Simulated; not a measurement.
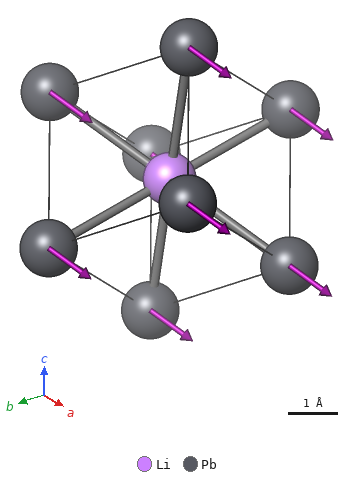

Crystalline LiPb (R-3m): the whole Pb sublattice is shifted rigidly, towards the nearest copy of atom 1 (Li) at 3.058 Å, all else fixed. The picture shows the reference cell. The purple arrows give the direction of positive displacement. Style: ball-and-stick. Shown: the cell of the calculation, reduced to other axes, from a free direction. Lengths and directions refer to the drawn axes.

Method: DFT PBEsol, scalar-relativistic, plane waves, PAW. Settings: plane-wave cutoff 420 eV; k-point mesh 12 × 12 × 12; occupations gaussian; smearing width 0.15 eV; no spin polarisation. Energies (free energies at the smearing named) are counted from the cell as listed in its source, which wasn't relaxed.

```
CELL_PARAMETERS angstrom
2.49350 1.43962 2.06267
-2.49350 1.43962 2.06267
0.00000 -2.87925 2.06267
ATOMIC_POSITIONS crystal
Li 0.50000 0.50000 0.50000
Pb 0.00000 0.00000 0.00000
```

Q: What energies does the calculation give (the displacement: −0.5000, −0.3750, −0.2500, −0.1250, 0.0000, 0.0625, 0.1250, 0.1875, 0.2500, 0.3125, 0.3750, 0.4375, 0.5000 Å)?

A:
| displacement (Å) | E − E(ref) (meV/cell) |
| --- | --- |
| −0.5000 | 229.0 |
| −0.3750 | 120.3 |
| −0.2500 | 50.9 |
| −0.1250 | 12.4 |
| 0.0000 | 0.0 |
| 0.0625 | 3.1 |
| 0.1250 | 12.4 |
| 0.1875 | 28.1 |
| 0.2500 | 50.9 |
| 0.3125 | 81.3 |
| 0.3750 | 120.3 |
| 0.4375 | 169.1 |
| 0.5000 | 229.0 |

Points that are alike by symmetry were computed once.

The lowest computed point lies at the displacement 0.00 Å (0.0 meV/cell). At the ends of the scan the energy is 229.0 meV/cell (−0.50 Å) and 229.0 meV/cell (0.50 Å). A fit over the points gives a curvature at zero of about 1.6 eV/Å² per cell. The well is symmetric. At the highest point the shortest interatomic distance is 2.56 Å, against 3.06 Å in the reference. The distortion takes the space group from R-3m to Cm.

The computed profile (hollow markers are points alike by symmetry):

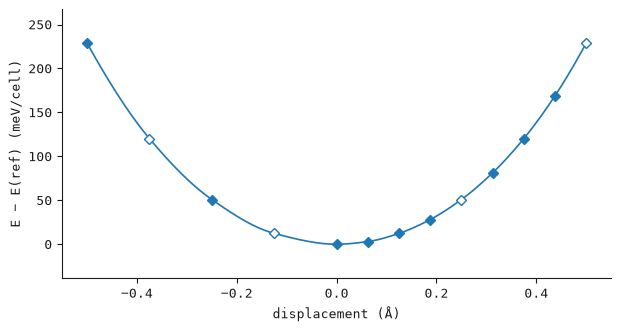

Run times: 9 of the runs behind this (PBEsol single point; inputs of 2 atoms) took 6.1 to 40 s of wall time each (median 28 s), on one thread of Arm Neoverse V1. Launch command: `dft run input.yaml --threads 1 --pin off --max-ram 2560MiB --backend cpu --events-out ev --progress --plain --runs-dir out`. The hosts were shared, and the program was a development build.
